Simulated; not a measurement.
A structure file:

```yaml
crystal:
  lattice:
    - [3.99144, 0.00000, 0.00000]
    - [-1.99572, 3.45669, 0.00000]
    - [0.00000, 0.00000, 6.55689]
  atoms:
    - { symbol: Al, position: [0.33333, 0.66667, 0.00016] }
    - { symbol: Al, position: [0.66667, 0.33333, 0.50016] }
    - { symbol: P, position: [0.33333, 0.66667, 0.37484] }
    - { symbol: P, position: [0.66667, 0.33333, 0.87484] }
```

Q: Characterise the structure given above.

A: Its composition is AlP. The symmetry is that of P6_3mc (No. 186), on a primitive hexagonal lattice. In terms of structure types, this is wurtzite. Atoms per cell: 4 (2 Al, 2 P). The polyhedra are AlP4 tetrahedra; they share corners. Al is surrounded by four P in a tetrahedral arrangement at 2.45 to 2.46 Å. About every P there are four Al in a tetrahedral arrangement at 2.45 to 2.46 Å. The bonds build a three-dimensional framework.

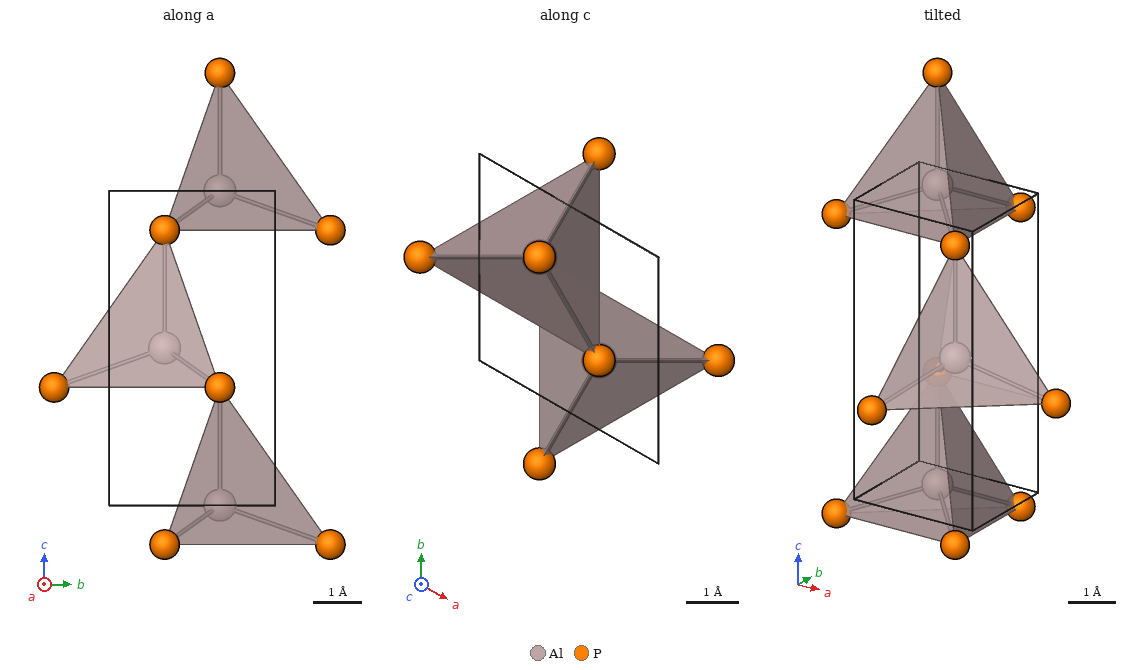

A polyhedral rendering, viewed along the a axis, along the c axis and slightly off an axis. The wireframe shows the conventional unit cell. Some neighbours outside the box are added.

The initial geometry was a structure listed in the Materials Project. Earlier steps of the study may have refined or changed the cell and positions. The program was used for an electronic-structure calculation on it.

Cost: the run behind this (4 atoms in its input) needed 6.7 min of wall time on one NVIDIA H100 GPU, with 2 threads of AMD EPYC 7R13 (Zen 3). The host was shared, so the time is rough. The program was a development build.
